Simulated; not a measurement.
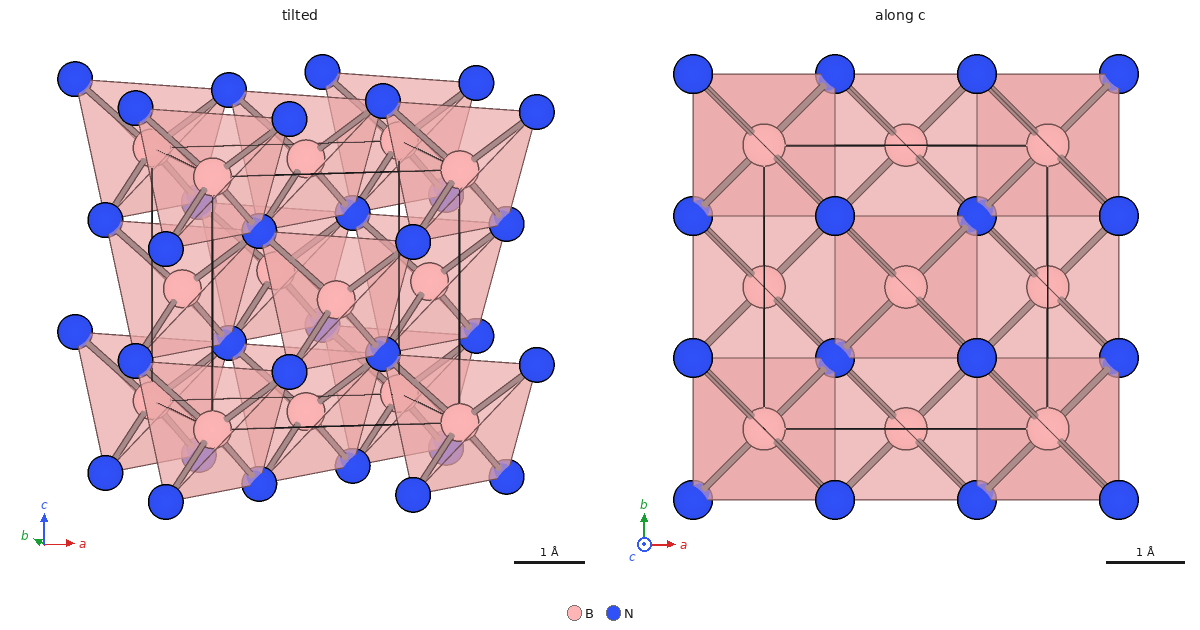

An orthographic polyhedral view of the structure, slightly off an axis and along the c axis. One conventional unit cell is framed, with atoms on its boundary repeated. Some atoms of the next cells are drawn as well.

BN, zinc blende (sphalerite type), space group F-43m (No. 216), a = 3.679 Å, b = 3.679 Å, c = 3.679 Å, α = 90.00°, β = 90.00°, γ = 90.00°. It derives from a structure as deposited in the Crystallography Open Database. The cell was then strained or its atoms displaced on purpose. A calculation with the program used it as input.

This one geometry was computed with an electronic-structure code (DFT, plane waves, PAW) at three levels of theory: HSE06, r2SCAN and PBE. It was relaxed with r2SCAN and then strained.

Q: Which level gives the highest pressure at this volume, and what does that say about its equilibrium volume?

A: Highest: PBE (-15.2 GPa), which points to the largest equilibrium volume. Lowest, with the smallest volume: HSE06 (-24.2 GPa). Levels within 0.5 GPa of each other can't be told apart.

Q: How does the band gap change with the level of theory?

A: PBE: a gap of 4.41 eV, indirect; r2SCAN: a gap of 4.93 eV, indirect; HSE06: a gap of 5.71 eV, indirect.

Q: Collect the results in a table.

A:
| level | cutoff (eV) | k-mesh of the run's cell | gap (eV) | pressure (GPa) |
| --- | --- | --- | --- | --- |
| HSE06 | 420 | 8×8×8 | 5.71 | -24.2 |
| r2SCAN | 500 | 12×12×12 | 4.93 | -20.0 |
| PBE | 420 | 12×12×12 | 4.41 | -15.2 |

Gaps are taken on the k-mesh or band path of each run.

Wall times with 2 atoms in the input: PBE single point, 0.68 s; r2SCAN single point, 0.98 s; HSE06 single point, 12 s. They ran on 4 threads of Intel Xeon Platinum 8488C (Sapphire Rapids). Launch command: `dft run input.yaml --threads 4 --pin off --max-ram 5529MiB --backend cpu --events-out ev --progress --plain --runs-dir out`. The times give a sense of scale, and aren't a controlled comparison. The hosts were shared, so the times are rough. The program was a development build.
